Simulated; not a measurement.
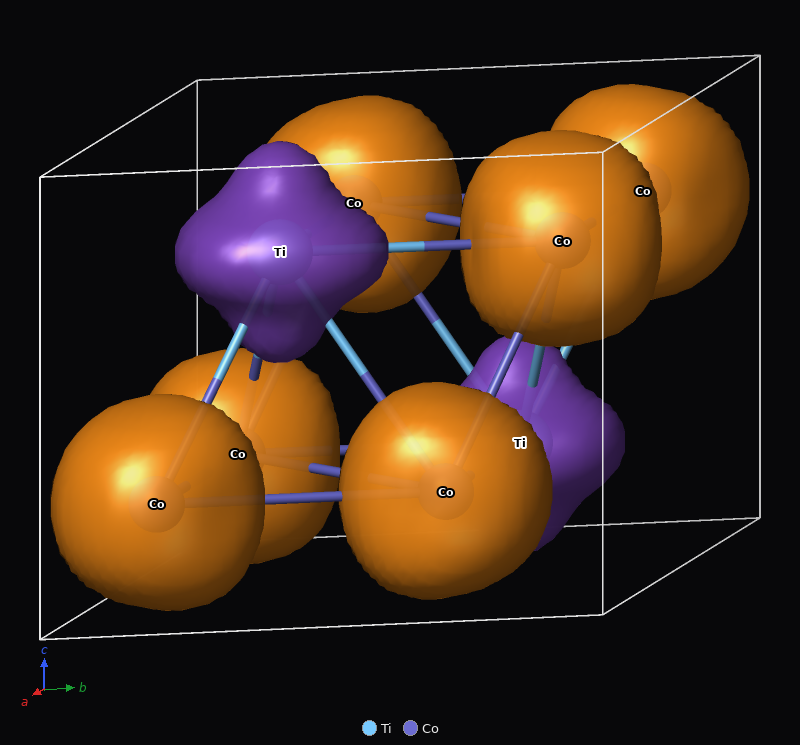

TiCo₃. Isosurfaces of the spin density at +0.03 (orange) and −0.03 e/Å³ (purple), seen slightly off an axis. Sticks mark near contacts.

Space group P6₃/mmc; a cell that goes back to a database of computed crystals (as listed there, or changed since), not necessarily the ambient phase; spin-polarised.

Method: DFT PBEsol, scalar-relativistic, plane waves, PAW.

The density is the valence pseudo-density of a PAW calculation; it isn't the true density close to the nuclei.

> Describe the spin distribution.

The largest spin moments sit on Co: +1.0 μB (×6) in one cell of 8 atoms, with smaller moments on other sites: Ti (up to −0.24 μB): parallel moments on the main sites in this solution. The cell of the calculation (8 atoms) carries 5.5 μB of net spin moment.

Run time: a run of the PBEsol cell relaxation behind this (8 atoms in its input) took 4.8 min on 2 threads of Intel Xeon 6975P-C (Granite Rapids), with a peak memory of 1.3 GiB. The host was shared, so the time is rough. The program was a development build.
